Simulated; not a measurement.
Given this structure:

Space group F-43m (No. 216). a = 5.801 Å, b = 5.801 Å, c = 5.801 Å, α = 90.00°, β = 90.00°, γ = 90.00°
| atom | site | symmetry | x | y | z |
| --- | --- | --- | --- | --- | --- |
| In | 4a | -43m | 0.0000 | 0.0000 | 0.0000 |
| P | 4c | -43m | 0.2500 | 0.7500 | 0.7500 |

What would you see if this were drawn?

Answer. The material is InP. It is face-centred cubic, space group F-43m (No. 216). Type of structure: zinc blende (sphalerite type). The cell comprises 4 formula units: 4 In, 4 P. The polyhedra are InP4 tetrahedra; they share corners. Each In atom has four P in a tetrahedral arrangement at 2.51 Å around it. Around each P lie four In in a tetrahedral arrangement at 2.51 Å. The bonds build a three-dimensional framework.

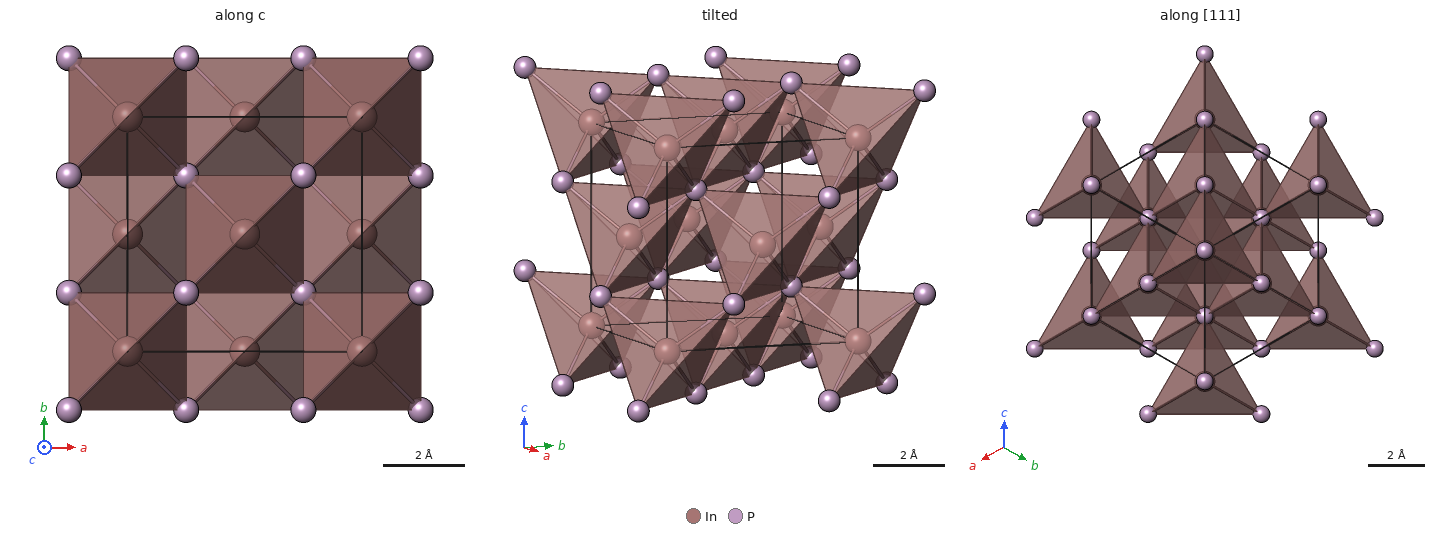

Drawn in the polyhedral manner and seen along the c axis, slightly off an axis and along [111]. Thin lines show the conventional unit cell, with boundary atoms drawn in all their periodic places. Some atoms of the next cells are drawn as well.

The model was built from a structure as deposited in the Crystallography Open Database. The cell was then strained or its atoms displaced on purpose. An electronic-structure calculation with the program was run on it.

Cost: the LDA phonon run behind this took 83 s of wall time on one thread of Intel Xeon Platinum 8259CL (Skylake/Cascade Lake), with a peak memory of 0.83 GiB. Command: `dft run input.yaml --threads 1 --pin off --max-ram 3072MiB --backend cpu --events-out ev --progress --plain --runs-dir out`. The host was shared, and the program was a development build.
